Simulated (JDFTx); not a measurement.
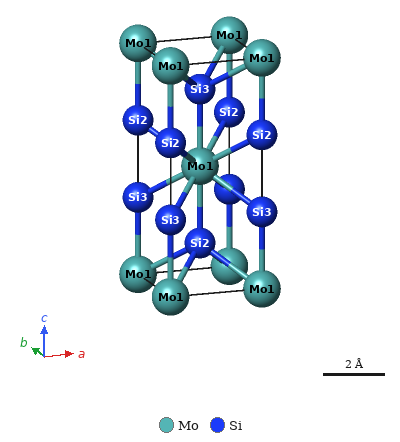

*The input geometry (ball-and-stick view of the cell 2 times as large as that of the calculation, set on its symmetry axes, seen slightly off an axis; atoms are numbered from 1 in the order of the input). An atom can appear more than once, as a periodic image.*

# Run report: MoSi2, geometry relaxation (part 1 of 2)

MoSi2 (3 atoms in the cell), computed with Kohn-Sham DFT of a periodic cell, LDA, SG15-PBE-1.2, no spin polarisation (JDFTx 1.7.0 (patched build)).

The structure derives from an entry of the Crystallography Open Database.

### The program's output
```
*************** JDFTx 1.7.0 (patched build) ***************

Input parsed successfully to the following command list (including defaults):
[... the input with its defaults ...]

---------- Setting up symmetries ----------

Non-trivial transmission matrix:
[   1   0   0  ]
[   0   1   0  ]
[   1   1   1  ]
with reduced lattice vectors:
[      0.000000      6.047124      3.023562  ]
[      6.047124      0.000000      3.023562  ]
[      0.000000      0.000000     -7.427569  ]

Found 16 point-group symmetries of the bravais lattice
Found 16 space-group symmetries with basis
Applied RMS atom displacement 0 bohrs to make symmetries exact.

---------- Initializing the Grid ----------
R =
[     -3.02356      3.02356      3.02356  ]
[      3.02356     -3.02356      3.02356  ]
[      7.42757      7.42757     -7.42757  ]
unit cell volume = 271.609
G =
[ -1.21865e-17    1.03904   0.422964  ]
[    1.03904 -1.21865e-17   0.422964  ]
[    1.03904    1.03904 4.71387e-18  ]
Minimum fftbox size, Smin = [  72  72  72  ]
Chosen fftbox size, S = [  72  72  72  ]

---------- Initializing tighter grid for wavefunction operations ----------
R =
[     -3.02356      3.02356      3.02356  ]
[      3.02356     -3.02356      3.02356  ]
[      7.42757      7.42757     -7.42757  ]
unit cell volume = 271.609
G =
[ -1.21865e-17    1.03904   0.422964  ]
[    1.03904 -1.21865e-17   0.422964  ]
[    1.03904    1.03904 4.71387e-18  ]
Minimum fftbox size, Smin = [  52  52  52  ]
Chosen fftbox size, S = [  54  54  54  ]

---------- Exchange Correlation functional ----------
Initalized Slater LDA exchange.
Initalized Perdew-Wang LDA correlation.

---------- Setting up pseudopotentials ----------
Width of ionic core gaussian charges (only for fluid interactions / plotting) set to 0

Reading pseudopotential file 'pseudo/Mo.upf':
  'Mo' pseudopotential, 'PBE' functional
  WARNING: this pseudopotential is for another kind of functional than that of the calculation, 'lda-PW'.
  Generated using ONCVPSP code by D. R. Hamann
  14 valence electrons, 0 orbitals, 6 projectors, 602 radial grid points, with lMax = 2
  Core radius for overlap checks: 2.33 bohrs.

Reading pseudopotential file 'pseudo/Si.upf':
  'Si' pseudopotential, 'PBE' functional
  WARNING: this pseudopotential is for another kind of functional than that of the calculation, 'lda-PW'.
  Generated using ONCVPSP code by D. R. Hamann
  4 valence electrons, 0 orbitals, 4 projectors, 602 radial grid points, with lMax = 1
  Core radius for overlap checks: 2.98 bohrs.

Initialized 2 species with 3 total atoms.

Folded 1 k-points by 3x3x3 to 27 k-points.

---------- Setting up k-points, bands, fillings ----------
Reduced to 6 k-points under symmetry.
Computing the number of bands and number of electrons
Calculating initial fillings.
nElectrons:  22.000000   nBands: 17   nStates: 6

----- Setting up reduced wavefunction bases (one per k-point) -----
average nbasis = 3289.148 , ideal nbasis = 3281.923

---------- Setting up ewald sum ----------
Optimum gaussian width for ewald sums = 2.200300 bohr.
Real space sum over 1573 unit cells with max indices [  5  5  6  ]
Reciprocal space sum over 3375 terms with max indices [  7  7  7  ]

---------- Allocating electronic variables ----------
Initializing wave functions:  (No orbitals for LCAO)  bandwidth-limited random numbers

--------- Lattice Minimization ---------

Setting the auxilliary hamiltonian equal to the subspace hamiltonian.

-------- Electronic minimization -----------
Will mix electronic density at each iteration.
	FillingsUpdate:  mu: +1.106590278  nElectrons: 22.000000
	FillingsUpdate:  mu: +0.181534362  nElectrons: 22.000000
SCF: Cycle:  0   F: -62.410390425341923   dF: -1.111e+01   |Residual|: 3.179e+00   |deigs|: 1.790e+00
	FillingsUpdate:  mu: +0.405186474  nElectrons: 22.000000
SCF: Cycle:  1   F: -62.735122756797338   dF: -3.247e-01   |Residual|: 2.518e+00   |deigs|: 8.800e-01
	FillingsUpdate:  mu: +0.811167816  nElectrons: 22.000000
SCF: Cycle:  2   F: -43.486442800683882   dF: +1.925e+01   |Residual|: 3.883e+00   |deigs|: 1.268e+00
	FillingsUpdate:  mu: +0.639781590  nElectrons: 22.000000
SCF: Cycle:  3   F: -75.463190692636758   dF: -3.198e+01   |Residual|: 5.049e-01   |deigs|: 4.859e-01
	FillingsUpdate:  mu: +0.606675085  nElectrons: 22.000000
SCF: Cycle:  4   F: -76.379333700513371   dF: -9.161e-01   |Residual|: 2.368e-01   |deigs|: 6.004e-02
	FillingsUpdate:  mu: +0.632225486  nElectrons: 22.000000
SCF: Cycle:  5   F: -75.900754628873997   dF: +4.786e-01   |Residual|: 5.145e-01   |deigs|: 1.045e-01
	FillingsUpdate:  mu: +0.632929614  nElectrons: 22.000000
SCF: Cycle:  6   F: -75.842417820254880   dF: +5.834e-02   |Residual|: 5.324e-01   |deigs|: 5.562e-03
	FillingsUpdate:  mu: +0.645951760  nElectrons: 22.000000
SCF: Cycle:  7   F: -73.988834291432866   dF: +1.854e+00   |Residual|: 1.013e+00   |deigs|: 1.519e-01
	FillingsUpdate:  mu: +0.645025248  nElectrons: 22.000000
SCF: Cycle:  8   F: -74.465862658510588   dF: -4.770e-01   |Residual|: 8.648e-01   |deigs|: 4.321e-02
	FillingsUpdate:  mu: +0.633123958  nElectrons: 22.000000
SCF: Cycle:  9   F: -75.817611728228087   dF: -1.352e+00   |Residual|: 4.531e-01   |deigs|: 1.175e-01
	FillingsUpdate:  mu: +0.640653092  nElectrons: 22.000000
SCF: Cycle: 10   F: -75.377779954820070   dF: +4.398e-01   |Residual|: 6.110e-01   |deigs|: 4.696e-02
	FillingsUpdate:  mu: +0.634726151  nElectrons: 22.000000
SCF: Cycle: 11   F: -75.751743099986683   dF: -3.740e-01   |Residual|: 4.782e-01   |deigs|: 3.804e-02
	FillingsUpdate:  mu: +0.609132764  nElectrons: 22.000000
SCF: Cycle: 12   F: -76.423013345701591   dF: -6.713e-01   |Residual|: 8.270e-02   |deigs|: 9.535e-02
	FillingsUpdate:  mu: +0.553063908  nElectrons: 22.000000
SCF: Cycle: 13   F: -76.147275260940191   dF: +2.757e-01   |Residual|: 3.111e-01   |deigs|: 6.937e-02
	FillingsUpdate:  mu: +0.584750440  nElectrons: 22.000000
SCF: Cycle: 14   F: -76.358169294276124   dF: -2.109e-01   |Residual|: 1.664e-01   |deigs|: 3.155e-02
	FillingsUpdate:  mu: +0.591085554  nElectrons: 22.000000
SCF: Cycle: 15   F: -76.390708045984923   dF: -3.254e-02   |Residual|: 1.315e-01   |deigs|: 7.076e-03
	FillingsUpdate:  mu: +0.593871946  nElectrons: 22.000000
SCF: Cycle: 16   F: -76.403847705731494   dF: -1.314e-02   |Residual|: 1.072e-01   |deigs|: 3.136e-03
	FillingsUpdate:  mu: +0.599140581  nElectrons: 22.000000
SCF: Cycle: 17   F: -76.424123043840808   dF: -2.028e-02   |Residual|: 6.679e-02   |deigs|: 7.419e-03
	FillingsUpdate:  mu: +0.599362232  nElectrons: 22.000000
SCF: Cycle: 18   F: -76.425078974173985   dF: -9.559e-04   |Residual|: 6.462e-02   |deigs|: 3.456e-04
	FillingsUpdate:  mu: +0.600865867  nElectrons: 22.000000
SCF: Cycle: 19   F: -76.429610293245418   dF: -4.531e-03   |Residual|: 5.271e-02   |deigs|: 2.285e-03
	FillingsUpdate:  mu: +0.602079847  nElectrons: 22.000000
SCF: Cycle: 20   F: -76.432694771364297   dF: -3.084e-03   |Residual|: 4.272e-02   |deigs|: 1.932e-03
	FillingsUpdate:  mu: +0.603250186  nElectrons: 22.000000
SCF: Cycle: 21   F: -76.435129266887074   dF: -2.434e-03   |Residual|: 3.408e-02   |deigs|: 1.912e-03
	FillingsUpdate:  mu: +0.606462926  nElectrons: 22.000000
SCF: Cycle: 22   F: -76.436866934778948   dF: -1.738e-03   |Residual|: 1.168e-02   |deigs|: 5.399e-03
	FillingsUpdate:  mu: +0.606372561  nElectrons: 22.000000
SCF: Cycle: 23   F: -76.436936337324511   dF: -6.940e-05   |Residual|: 8.480e-03   |deigs|: 2.514e-04
	FillingsUpdate:  mu: +0.606438773  nElectrons: 22.000000
SCF: Cycle: 24   F: -76.436945209302365   dF: -8.872e-06   |Residual|: 7.517e-03   |deigs|: 8.263e-05
	FillingsUpdate:  mu: +0.606450813  nElectrons: 22.000000
SCF: Cycle: 25   F: -76.436951467214371   dF: -6.258e-06   |Residual|: 6.748e-03   |deigs|: 4.177e-05
	FillingsUpdate:  mu: +0.606431607  nElectrons: 22.000000
SCF: Cycle: 26   F: -76.436958995247494   dF: -7.528e-06   |Residual|: 6.344e-03   |deigs|: 3.700e-05
	FillingsUpdate:  mu: +0.606248880  nElectrons: 22.000000
SCF: Cycle: 27   F: -76.437008871277271   dF: -4.988e-05   |Residual|: 2.097e-03   |deigs|: 3.639e-04
	FillingsUpdate:  mu: +0.606194206  nElectrons: 22.000000
SCF: Cycle: 28   F: -76.437013040963464   dF: -4.170e-06   |Residual|: 2.661e-04   |deigs|: 8.547e-05
	FillingsUpdate:  mu: +0.606190140  nElectrons: 22.000000
SCF: Cycle: 29   F: -76.437013085599361   dF: -4.464e-08   |Residual|: 5.721e-05   |deigs|: 1.091e-05
	FillingsUpdate:  mu: +0.606191950  nElectrons: 22.000000
SCF: Cycle: 30   F: -76.437013094723241   dF: -9.124e-09   |Residual|: 2.246e-05   |deigs|: 5.323e-06
	FillingsUpdate:  mu: +0.606192391  nElectrons: 22.000000
SCF: Cycle: 31   F: -76.437013097624856   dF: -2.902e-09   |Residual|: 6.733e-06   |deigs|: 9.114e-07
	FillingsUpdate:  mu: +0.606192539  nElectrons: 22.000000
SCF: Cycle: 32   F: -76.437013098208027   dF: -5.832e-10   |Residual|: 4.916e-06   |deigs|: 5.163e-07
	FillingsUpdate:  mu: +0.606192657  nElectrons: 22.000000
SCF: Cycle: 33   F: -76.437013098467276   dF: -2.592e-10   |Residual|: 1.608e-06   |deigs|: 2.347e-07
SCF: Converged (|Delta E|<1.000000e-09 for 2 iters).

Setting wave functions to eigenvectors of Hamiltonian
# Lattice vectors:
R =
[     -3.02356      3.02356      3.02356  ]
[      3.02356     -3.02356      3.02356  ]
[      7.42757      7.42757     -7.42757  ]
unit cell volume = 271.609

# Strain tensor in Cartesian coordinates:
[            0            0            0  ]
[            0            0            0  ]
[            0            0            0  ]

# Stress tensor in Cartesian coordinates [Eh/a0^3]:
[ -1.60387e-05            0            0  ]
[            0 -1.60387e-05            0  ]
[            0            0  2.31367e-05  ]

# Ionic positions in lattice coordinates:
ion Mo   0.000000000000000   0.000000000000000   0.000000000000000 1
ion Si   0.667000000000000   0.667000000000000   0.000000000000000 1
ion Si   0.333000000000000   0.333000000000000   0.000000000000000 1

# Forces in Cartesian coordinates:
force Mo  -0.000000000000000  -0.000000000000000  -0.000000000000000 1
force Si   0.000000000000000  -0.000000000000000  -0.004200998915625 1
force Si  -0.000000000000000   0.000000000000000   0.004200998915625 1

# Energy components:
   Eewald =      -62.7502804583964391
       EH =       15.2681819070194909
     Eloc =      -50.3030450794615973
      Enl =        6.9589198565679382
      Exc =      -10.3397421414996646
       KE =       24.7297577102006585
-------------------------------------
     Etot =      -76.4362082055696135
       TS =        0.0008048928976594
-------------------------------------
        F =      -76.4370130984672755

LatticeMinimize: Iter:   0  F: -76.437013098467276  |grad|_K:  6.095e-03

-------- Electronic minimization -----------
Will mix electronic density at each iteration.
	FillingsUpdate:  mu: +0.606192657  nElectrons: 22.000000
	FillingsUpdate:  mu: +0.605883044  nElectrons: 22.000000
SCF: Cycle:  0   F: -76.436951224371086   dF: +6.394e-05   |Residual|: 5.069e-03   |deigs|: 3.145e-06
	FillingsUpdate:  mu: +0.606511684  nElectrons: 22.000000
SCF: Cycle:  1   F: -76.437007493500758   dF: -5.627e-05   |Residual|: 4.286e-03   |deigs|: 1.033e-03
	FillingsUpdate:  mu: +0.606237869  nElectrons: 22.000000
SCF: Cycle:  2   F: -76.437046314784808   dF: -3.882e-05   |Residual|: 8.072e-04   |deigs|: 5.230e-04
	FillingsUpdate:  mu: +0.606233638  nElectrons: 22.000000
SCF: Cycle:  3   F: -76.437047630975528   dF: -1.316e-06   |Residual|: 1.784e-04   |deigs|: 8.711e-05
	FillingsUpdate:  mu: +0.606244762  nElectrons: 22.000000
SCF: Cycle:  4   F: -76.437047700155659   dF: -6.918e-08   |Residual|: 9.971e-05   |deigs|: 2.983e-05
	FillingsUpdate:  mu: +0.606246520  nElectrons: 22.000000
SCF: Cycle:  5   F: -76.437047708808876   dF: -8.653e-09   |Residual|: 2.466e-05   |deigs|: 5.590e-06
	FillingsUpdate:  mu: +0.606244081  nElectrons: 22.000000
SCF: Cycle:  6   F: -76.437047712127665   dF: -3.319e-09   |Residual|: 2.002e-05   |deigs|: 4.117e-06
	FillingsUpdate:  mu: +0.606245347  nElectrons: 22.000000
SCF: Cycle:  7   F: -76.437047713313760   dF: -1.186e-09   |Residual|: 3.781e-06   |deigs|: 2.512e-06
	FillingsUpdate:  mu: +0.606245212  nElectrons: 22.000000
SCF: Cycle:  8   F: -76.437047713536231   dF: -2.225e-10   |Residual|: 1.696e-06   |deigs|: 4.251e-07
	FillingsUpdate:  mu: +0.606245219  nElectrons: 22.000000
SCF: Cycle:  9   F: -76.437047713624068   dF: -8.784e-11   |Residual|: 1.339e-06   |deigs|: 2.517e-08
SCF: Converged (|Delta E|<1.000000e-09 for 2 iters).

Setting wave functions to eigenvectors of Hamiltonian
# Lattice vectors:
R =
[     -3.02388      3.02388      3.02388  ]
[      3.02388     -3.02388      3.02388  ]
[      7.42646      7.42646     -7.42646  ]
unit cell volume = 271.625

# Strain tensor in Cartesian coordinates:
[  0.000103868            0            0  ]
[            0  0.000103868            0  ]
[            0            0 -0.000149836  ]

# Stress tensor in Cartesian coordinates [Eh/a0^3]:
[ -1.60653e-05            0            0  ]
[            0 -1.60653e-05            0  ]
[            0            0  2.40328e-05  ]

# Ionic positions in lattice coordinates:
ion Mo  -0.000000000000000  -0.000000000000000  -0.000000000000000 1
ion Si   0.666717202278441   0.666717202278441   0.000000000000000 1
ion Si   0.333282797721559   0.333282797721559  -0.000000000000000 1

# Forces in Cartesian coordinates:
force Mo   0.000000000000000   0.000000000000000  -0.000000000000000 1
force Si   0.000000000000000   0.000000000000000  -0.003592625475984 1
force Si  -0.000000000000000   0.000000000000000   0.003592625475984 1

# Energy components:
   Eewald =      -62.7435961391257209
       EH =       15.2754740108795559
     Eloc =      -50.3172156984072600
      Enl =        6.9582668021568512
      Exc =      -10.3400035984584111
       KE =       24.7308229542736022
-------------------------------------
     Etot =      -76.4362516686813791
       TS =        0.0007960449426863
-------------------------------------
        F =      -76.4370477136240680

LatticeMinimize: Iter:   1  F: -76.437047713624068  |grad|_K:  5.267e-03  alpha:  1.000e+00  linmin: -5.227e-01

-------- Electronic minimization -----------
Will mix electronic density at each iteration.
	FillingsUpdate:  mu: +0.606245219  nElectrons: 22.000000
	FillingsUpdate:  mu: +0.603856783  nElectrons: 22.000000
SCF: Cycle:  0   F: -76.434701635380719   dF: +1.160e-03   |Residual|: 2.501e-02   |deigs|: 1.162e-04
	FillingsUpdate:  mu: +0.607616816  nElectrons: 22.000000
SCF: Cycle:  1   F: -76.436375994340082   dF: -1.674e-03   |Residual|: 1.950e-02   |deigs|: 5.346e-03
	FillingsUpdate:  mu: +0.606240158  nElectrons: 22.000000
SCF: Cycle:  2   F: -76.437118037207014   dF: -7.420e-04   |Residual|: 4.478e-03   |deigs|: 2.492e-03
	FillingsUpdate:  mu: +0.606401149  nElectrons: 22.000000
SCF: Cycle:  3   F: -76.437160270461789   dF: -4.223e-05   |Residual|: 8.537e-04   |deigs|: 3.300e-04
	FillingsUpdate:  mu: +0.606398356  nElectrons: 22.000000
SCF: Cycle:  4   F: -76.437160897642798   dF: -6.272e-07   |Residual|: 3.976e-04   |deigs|: 3.997e-05
	FillingsUpdate:  mu: +0.606400317  nElectrons: 22.000000
SCF: Cycle:  5   F: -76.437160962640505   dF: -6.500e-08   |Residual|: 1.001e-04   |deigs|: 2.211e-05
	FillingsUpdate:  mu: +0.606399117  nElectrons: 22.000000
SCF: Cycle:  6   F: -76.437160986796982   dF: -2.416e-08   |Residual|: 4.078e-05   |deigs|: 9.041e-06
	FillingsUpdate:  mu: +0.606400932  nElectrons: 22.000000
SCF: Cycle:  7   F: -76.437160993619599   dF: -6.823e-09   |Residual|: 9.668e-06   |deigs|: 2.649e-06
	FillingsUpdate:  mu: +0.606401262  nElectrons: 22.000000
SCF: Cycle:  8   F: -76.437160995449418   dF: -1.830e-09   |Residual|: 5.860e-06   |deigs|: 6.850e-07
	FillingsUpdate:  mu: +0.606401179  nElectrons: 22.000000
SCF: Cycle:  9   F: -76.437160996300733   dF: -8.513e-10   |Residual|: 4.116e-06   |deigs|: 4.070e-07
	FillingsUpdate:  mu: +0.606401303  nElectrons: 22.000000
SCF: Cycle: 10   F: -76.437160996630453   dF: -3.297e-10   |Residual|: 1.947e-06   |deigs|: 3.410e-07
SCF: Converged (|Delta E|<1.000000e-09 for 2 iters).

Setting wave functions to eigenvectors of Hamiltonian
# Lattice vectors:
R =
[     -3.02794      3.02794      3.02794  ]
[      3.02794     -3.02794      3.02794  ]
[       7.4101       7.4101      -7.4101  ]
unit cell volume = 271.755

# Strain tensor in Cartesian coordinates:
[   0.00144762            0            0  ]
[            0   0.00144762            0  ]
[            0            0  -0.00235214  ]

# Stress tensor in Cartesian coordinates [Eh/a0^3]:
[ -9.38635e-06            0            0  ]
[            0 -9.38635e-06            0  ]
[            0            0  1.64165e-05  ]

# Ionic positions in lattice coordinates:
ion Mo  -0.000000000000000  -0.000000000000000  -0.000000000000000 1
ion Si   0.665031358174311   0.665031358174311  -0.000000000000000 1
ion Si   0.334968641825689   0.334968641825689   0.000000000000000 1

# Forces in Cartesian coordinates:
force Mo  -0.000000000000000  -0.000000000000000  -0.000000000000000 1
force Si  -0.000000000000000  -0.000000000000000  -0.000044342730583 1
force Si  -0.000000000000000  -0.000000000000000   0.000044342730583 1

# Energy components:
   Eewald =      -62.7057567128389337
       EH =       15.3149830049653115
     Eloc =      -50.3958010017415603
      Enl =        6.9538823203029736
      Exc =      -10.3417361968355319
       KE =       24.7379698683090758
-------------------------------------
     Etot =      -76.4364587178386472
       TS =        0.0007022787918039
-------------------------------------
        F =      -76.4371609966304533
```

Launch command: `jdftx -c 1 -i Si2Mo.in -o Si2Mo.out`.
